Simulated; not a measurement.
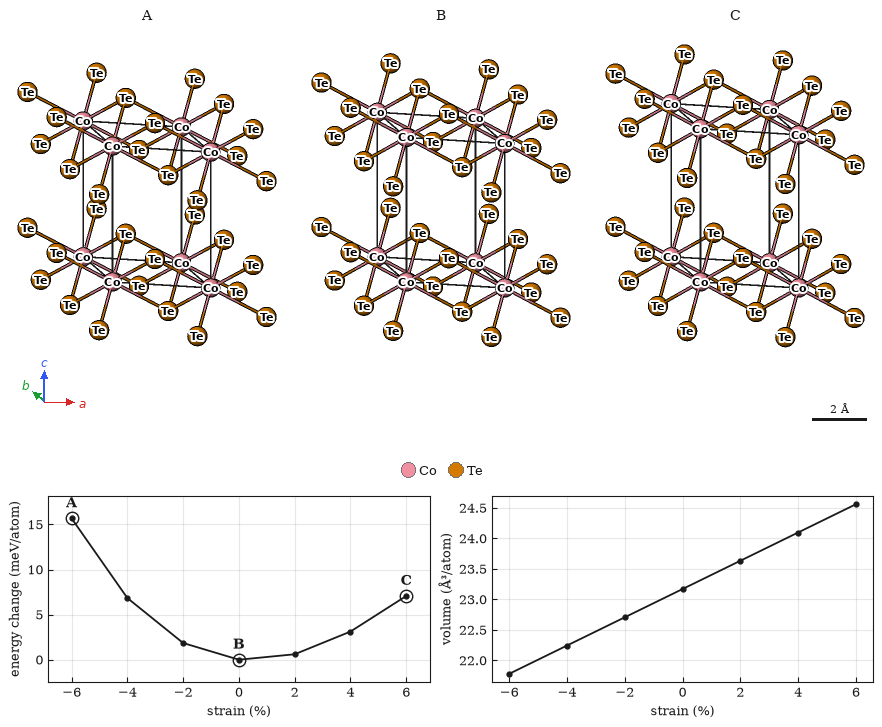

Members of a series of calculations on solid CoTe2 (set up in P-3m1), marked on the first curve. The picture is a ball-and-stick view of the cell of the calculation, seen slightly off an axis.

The calculation used DFT PBE, scalar-relativistic, plane waves, PAW. Settings: plane-wave cutoff 420 eV; k-point mesh 12 × 12 × 8; occupations gaussian; smearing width 0.1 eV; no spin polarisation.

Q: Which kind of strain is it, and how does the structure respond?

A: Strain along c alone, the other axes held, atoms relaxed. A (strain −6.0 %): energy change 15.7 meV/atom, volume 21.78 Å³ per atom. B (strain 0.0 %): energy change 0.0 meV/atom, volume 23.17 Å³ per atom. C (strain 6.0 %): energy change 7.1 meV/atom, volume 24.56 Å³ per atom. The rest compares A with C. Cell: a = b unchanged at 3.783 Å, c 5.273 → 5.946 Å (+12.8 %). Volume +12.8 %. Among the bonded contacts that change: Co–Te 2.540 → 2.560 Å.

Wall time of the runs with 3 atoms in the input, where recorded: PBE single point, 11 s; PBE relaxation (6 runs), 20 to 28 s each. They ran on one thread (processor not recorded). The times give a sense of scale, and aren't a controlled comparison. The program was a development build.
